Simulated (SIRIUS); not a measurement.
## Energy of WO3 along an even scaling of the cell

System: WO3 (4 atoms in the cell).
Method: Kohn-Sham DFT of a periodic cell, PBEsol, dojo-sr-pbesol-0.4.1-standard, no spin polarisation (SIRIUS 7.12.0).

The 7 runs differ only in the geometry, by an even scaling of the cell at fixed fractional positions. The structure derives from a Materials Project entry.

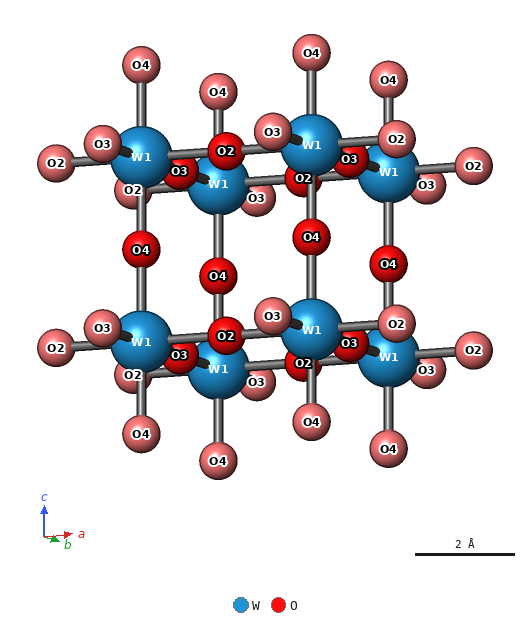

Figure 1. The structure of run 4 (ball-and-stick view of the cell of the calculation, seen at an oblique angle; neighbours outside the cell are drawn fainter; atoms are numbered from 1 in the order of the input). An atom can appear more than once, as a periodic image.

## Input of run 4
```
{
  "control": {
    "processing_unit": "cpu",
    "verbosity": 2,
    "num_bands_to_print": 25,
    "print_forces": true,
    "print_stress": true
  },
  "parameters": {
    "electronic_structure_method": "pseudopotential",
    "xc_functionals": ["XC_GGA_X_PBE_SOL", "XC_GGA_C_PBE_SOL"],
    "gk_cutoff": 9.2,
    "pw_cutoff": 18.4,
    "ngridk": [7, 7, 7],
    "shiftk": [0, 0, 0],
    "smearing": "fermi_dirac",
    "smearing_width": 0.0018374661,
    "num_bands": 25,
    "num_mag_dims": 0,
    "num_dft_iter": 100,
    "energy_tol": 1e-08,
    "density_tol": 1e-06
  },
  "iterative_solver": {
    "type": "davidson",
    "min_tolerance": 1e-10
  },
  "mixer": {
    "type": "anderson",
    "beta": 0.7,
    "max_history": 8
  },
  "settings": {
    "tol_ne": 1e-10,
    "pseudo_grid_cutoff": 6.5
  },
  "unit_cell": {
    "lattice_vectors": [
      [7.19268455175, 0.0, 0.0],
      [0.0, 7.19268455175, 0.0],
      [0.0, 0.0, 7.19268455175]
    ],
    "atom_coordinate_units": "lattice",
    "atom_types": ["W", "O"],
    "atom_files": {
      "O": "O.json",
      "W": "W.json"
    },
    "atoms": {
      "W": [
        [0.0, 0.0, 0.0]
      ],
      "O": [
        [0.5, 0.0, 0.0],
        [0.0, 0.5, 0.0],
        [0.0, 0.0, 0.5]
      ]
    }
  }
}
```

Command:
```bash
upf_to_json O.upf
upf_to_json W.upf
OMP_NUM_THREADS=1 sirius.scf --input=sirius.json --output=out.json --task=0
```

Lattice vectors (Å) and fractional positions of run 4:
```
   3.806205    0.000000    0.000000
   0.000000    3.806205    0.000000
   0.000000    0.000000    3.806205
W   0.000000  0.000000  0.000000
O   0.500000  0.000000  0.000000
O   0.000000  0.500000  0.000000
O   0.000000  0.000000  0.500000
```

Run 5 has the same physical settings and fractional positions; its lattice vectors (Å) are:
```
   3.831412    0.000000    0.000000
   0.000000    3.831412    0.000000
   0.000000    0.000000    3.831412
```

## Results, with one run withheld

| run | volume per atom (Å³) | free energy per atom, from the lowest run given (meV) | pressure (GPa) | gap on the mesh (eV) |
| --- | --- | --- | --- | --- |
| 1 | 12.958 | 30.53 | 14.77 | 0.74 |
| 2 | 13.234 | 10.48 | 8.49 | 0.71 |
| 3 | 13.510 | 0.66 | 2.87 | 0.68 |
| 4 | 13.785 | 0.00 | −2.16 | 0.66 |
| 5 | 14.061 | ? | ? | ? |
| 6 | 14.337 | 22.43 | −10.69 | 0.60 |
| 7 | 14.612 | 43.88 | −14.29 | 0.57 |

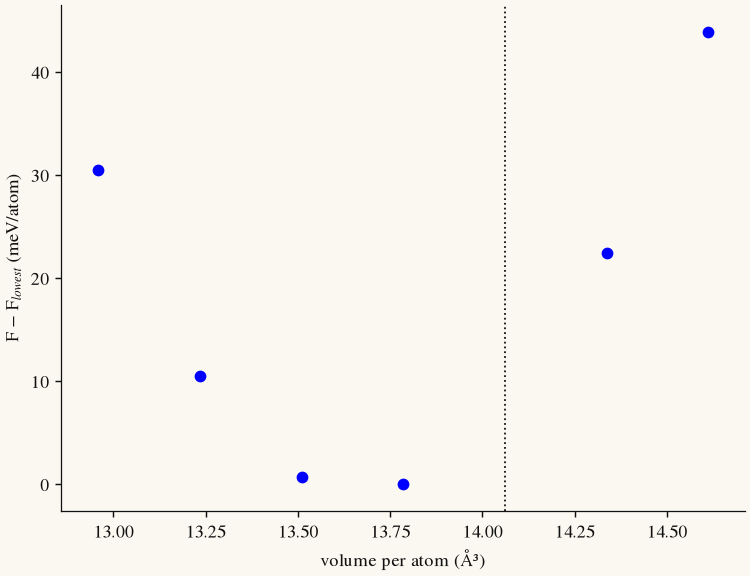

Figure 2. Free energy per atom of the runs given; the dotted line marks run 5.

What should run 5 give?

A cubic polynomial in V^(−2/3) (the Birch–Murnaghan form), fitted to the 6 runs given, misses them by at most 0.01 meV per atom. With x = V^(−2/3) − 0.17450 Å⁻², it reads F = −0.62767 − 669.33 x + 7.7443e+05 x² + 8.6144e+05 x³ (meV per atom). At run 5 it gives 7.53 meV per atom, and the run itself gives 7.55. The slope of the fit gives a pressure −dF/dV of −6.59 GPa there, and the run prints −6.66 GPa. The two needn't agree exactly: the fit is approximate, and the printed stress carries an error of its own. The fit has its minimum at 13.668 Å³ per atom, where V d²F/dV² gives 247 GPa: the bulk modulus at this level, since symmetry fixes the shape and the positions. The gap on the mesh goes, without turning, from 0.74 eV in run 1 to 0.57 eV in run 7; run 5 has 0.63 eV. These are gaps of this functional on this mesh, which can miss the band edges; they aren't the measured gap.

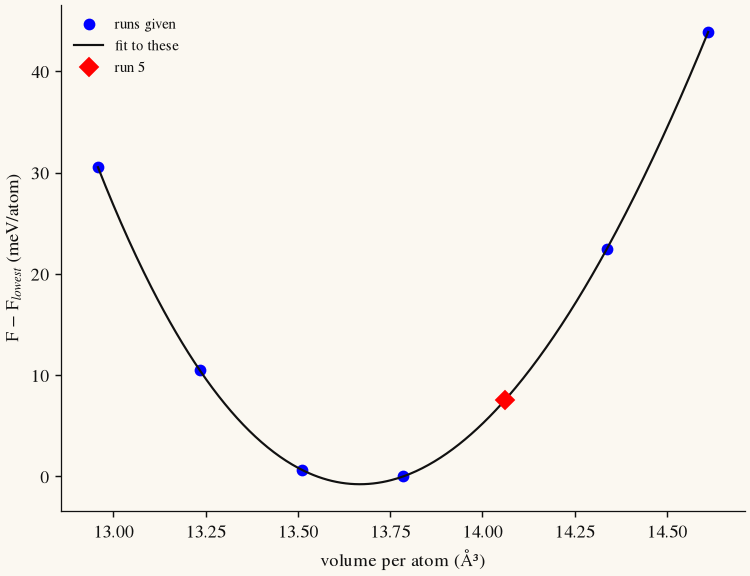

Figure 3. The fit and the withheld run.

## Some lines of the output (run 5)
```
[...]
[find] Free energy (E-TS)             :    -125.36167358 (Ha),    -250.72334717 (Ry)
[find] band gap (eV)                  :       0.62722130
[find] Efermi                         :       0.21888394
[find] Total energy                   :    -125.36166539 (Ha),    -250.72333079 (Ry)
[find] Free energy (E-TS)             :    -125.36167359 (Ha),    -250.72334718 (Ry)
[find] band gap (eV)                  :       0.62724586
[find] Efermi                         :       0.21888188
[find] Total energy                   :    -125.36166539 (Ha),    -250.72333078 (Ry)
[find] band gap (eV)                  :       0.62719943
[find] Efermi                         :       0.21888321
[find] band gap (eV)                  :       0.62722131
[find] Efermi                         :       0.21888233
[find] band gap (eV)                  :       0.62721436
[find] Efermi                         :       0.21888270
```

Notes: Spin–orbit coupling is left out, which matters for W.

Time and hardware: 7 timed runs behind this (PBEsol single point; inputs of 4 atoms) took 67 s to 1.7 min of wall time each (median 79 s), on one thread of Intel Xeon Platinum 8488C (Sapphire Rapids). The hosts were shared with other jobs, which can slow a run.
